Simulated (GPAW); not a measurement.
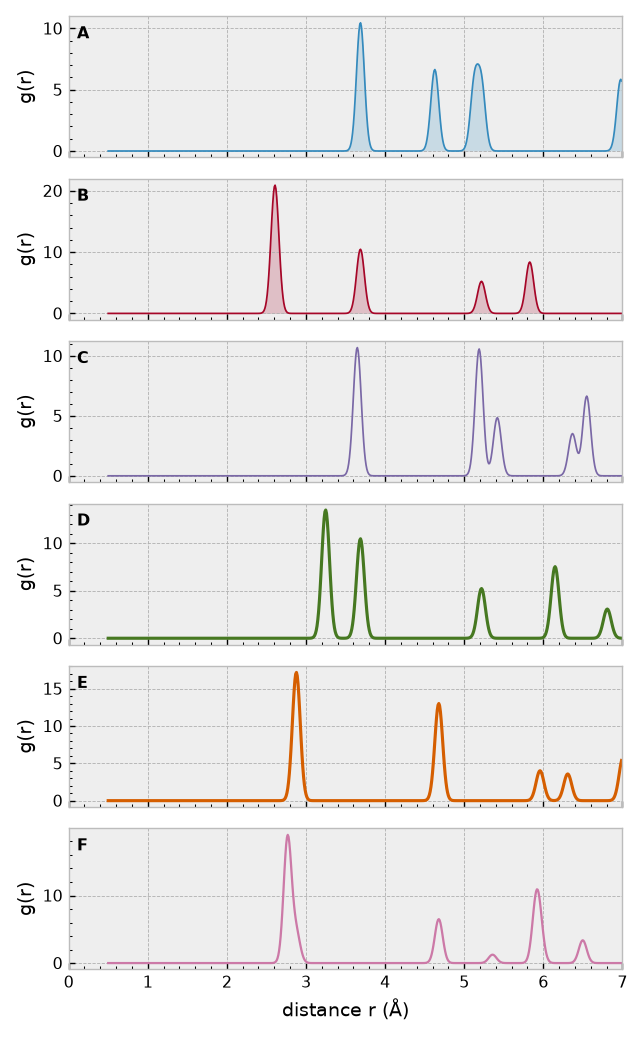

Partial pair correlation functions g(r) computed from the static structure of ZrGeSe, each distance broadened by a Gaussian of σ = 0.05 Å. Structure used: an entry of the Crystallography Open Database, as set up for an electronic-structure calculation.

```
Zr Se Ge
1.0
     3.69000    0.00000    0.00000
     0.00000    3.69000    0.00000
     0.00000    0.00000    8.24000
Zr Se Ge
2 2 2
Direct
  0.50000 0.00000 0.73200
  0.00000 0.50000 0.26800
  0.50000 0.00000 0.38200
  0.00000 0.50000 0.61800
  0.50000 0.50000 0.00000
  0.00000 0.00000 0.00000
```

> Assign each lettered curve to its atom pair.

panel A is Zr–Zr (first distance 3.69 Å); panel B is Ge–Ge (first distance 2.61 Å); panel C is Se–Ge (first distance 3.65 Å); panel D is Se–Se (first distance 3.25 Å); panel E is Zr–Ge (first distance 2.88 Å); panel F is Zr–Se (first distance 2.77 Å).

> Tabulate the first and second shells, merging distances less than 0.12 Å apart and averaging over sites.

| pair | first shell (Å) | neighbours in it | second shell (Å) | neighbours in the second |
| --- | --- | --- | --- | --- |
| Zr–Zr | 3.69 | 4 Zr per Zr | 4.63 | 4 |
| Ge–Ge | 2.61 | 4 Ge per Ge | 3.69 | 4 |
| Se–Ge | 3.65 | 4 Ge per Se | 5.19 | 8 |
| Se–Se | 3.25 | 4 Se per Se | 3.69 | 4 |
| Zr–Ge | 2.88 | 4 Ge per Zr | 4.68 | 8 |
| Zr–Se | 2.77–2.88 | 5 Se per Zr | 4.68 | 4 |

Cost: the PBE single point behind this (6 atoms in its input) took 72 s of wall time on one thread of Arm Neoverse V2. The host was shared, so the time is rough.
